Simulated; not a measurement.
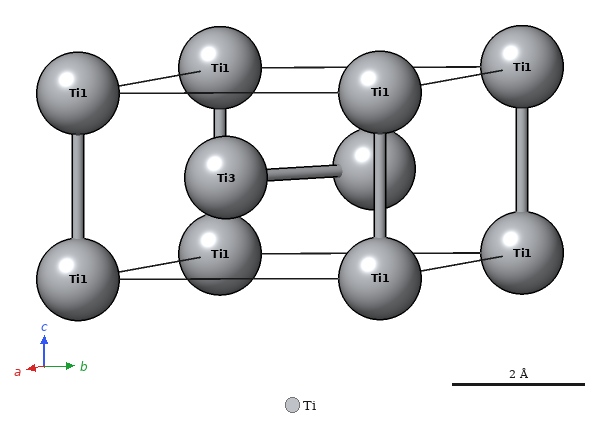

Reference structure: solid Ti (set up in P6/mmm). The picture is a ball-and-stick view of the cell of the calculation, seen from a free direction.

Theory: DFT PBE, scalar-relativistic, plane waves, PAW. (plane-wave cutoff 420 eV; occupations gaussian; smearing width 0.1 eV; no spin polarisation) The k-mesh is chosen for each cell (12×12×14, 12×12×16).

Change: Every titanium atom is replaced by iridium, which gives Ir. Cell and atoms are relaxed again (to zero pressure within 0.1 GPa, forces under 0.01 eV/Å).

**What does the calculation give for the changed structure?**

The volume per atom goes from 17.15 to 14.95 Å³. The drawn cell changes as follows: a = b 4.580 → 4.381 Å (−4.3 %), c 2.832 → 2.698 Å (−4.7 %); the volume changes by −12.8 %. The space group stays P6/mmm (No. 191). It is metallic before and after.

Drawn alike, the variant:

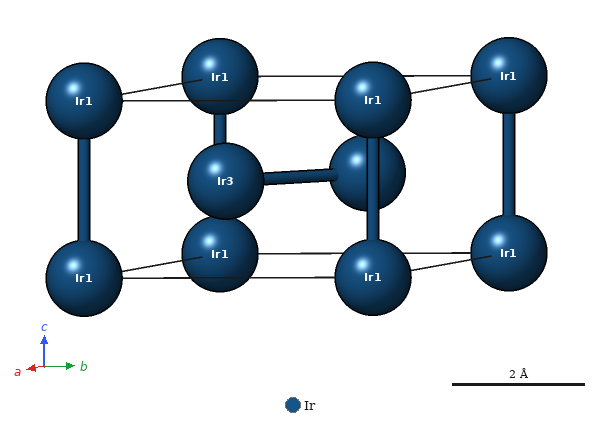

Timing: of two of the runs behind this (PBE cell relaxation; inputs of 3 atoms), the shorter took 5.8 s of wall time and the longer 36 s, on 1 to 4 threads of Intel Xeon 6975P-C (Granite Rapids) or Intel Xeon Platinum 8375C (Ice Lake). The hosts were shared, and the program was a development build.
